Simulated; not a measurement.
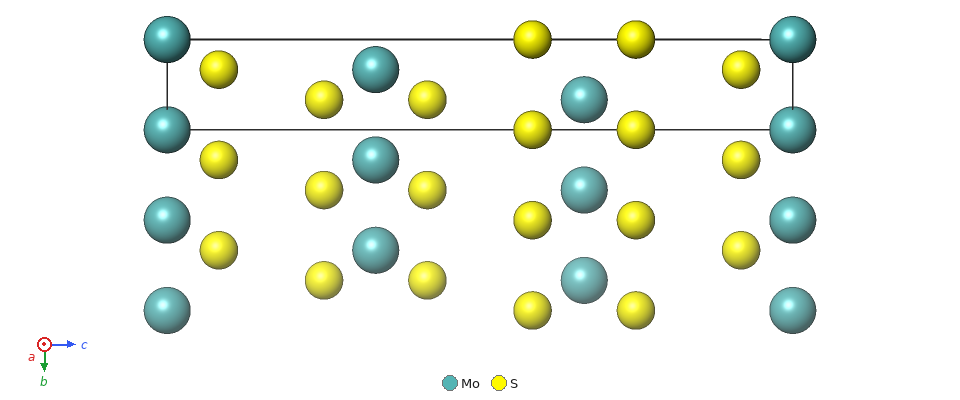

The picture looks along a close-packed row of the hexagonal mesh; c points to the right. Every atom sits on one of the three columns of the mesh; call them A, B, C in the order in which they first turn up. The sequence starts with the first layer at or above the cell's origin.

The compound is MoS₂ (space group R3m, No. 160), taken as the end point of a relaxation with DFT, PBEsol, plane waves, PAW.

**List the layers of one repeat.**

Mo(A) – S(B) – S(C) – Mo(B) – S(C) – S(A) – Mo(C) – S(A) – S(B) (nine layers in 18.85 Å).

**How are the S layers alone stacked?**

S layers alone: BCCAAB, a sequence in which some neighbouring layers lie directly above each other.

**Which positions between or in the S layers do the other atoms fill?**

Mo: three trigonal-prismatic sites, counted in one hexagonal cell. Three of the six gaps between S layers are empty, 3.17 Å wide.

**What short polytype symbol fits?**

Polytype symbol 3R, the symbol of a layered MX2 polytype (number of slabs in the repeat and lattice).

Timing: the PBEsol relaxation behind this (3 atoms in its input) needed 16 s on 2 threads of AMD EPYC 7R13 (Zen 3), with a peak memory of 0.55 GiB. Command: `dft run input.yaml --threads 2 --pin off --max-ram 18432MiB --backend cpu --events-out ev --progress --plain --runs-dir out`. The host was shared, so the time is rough. The program was a development build.
